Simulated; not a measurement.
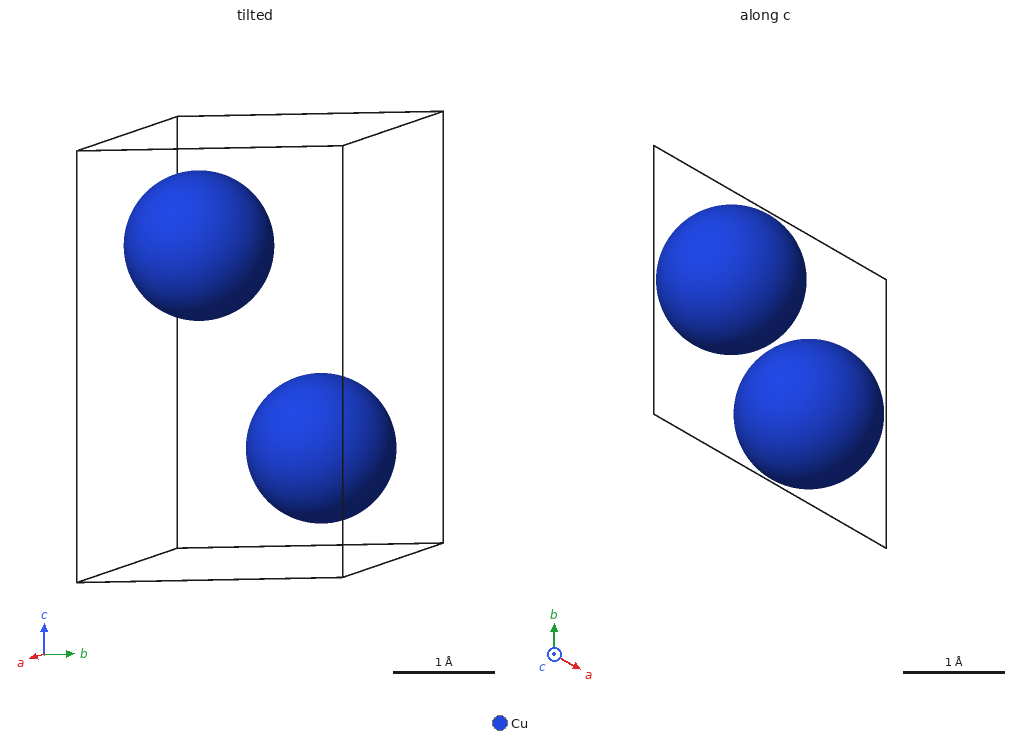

The structure above is drawn in spheres-only style and viewed slightly off an axis and along the c axis. The parallelepiped is the conventional unit cell.

Cu, space group P6_3/mmc (No. 194), a = 2.66 Å, b = 2.66 Å, c = 4.32 Å, α = 90.00°, β = 90.00°, γ = 120.00°.

All computed values are from the program, DFT PBE, scalar-relativistic, plane waves, PAW. Settings: a basis cut at 420 eV, a 24×24×12 mesh of k-points, Gaussian smearing of 0.15 eV, no spin polarisation.

> How large a gap does the method give, if there is one?

No gap: in this calculation bands cross the Fermi level.

> Under what pressure is the structure?

The computed pressure is -10.9 GPa (stretched: it would shrink).

The structure was taken from a structure listed in the Materials Project. The cell was then strained or its atoms displaced on purpose. It was run through an electronic-structure code as a DFT input.

At this level of theory the cell isn't at rest (stretched, at -11 GPa), so its distances can differ from those at equilibrium, the more so the softer the solid.

Timing: the PBE single point behind this (2 atoms in its input) took 6.1 s of wall time on one thread of Intel Xeon 6975P-C (Granite Rapids), with a peak memory of 0.53 GiB. The host was shared with other jobs. The program was a development build.
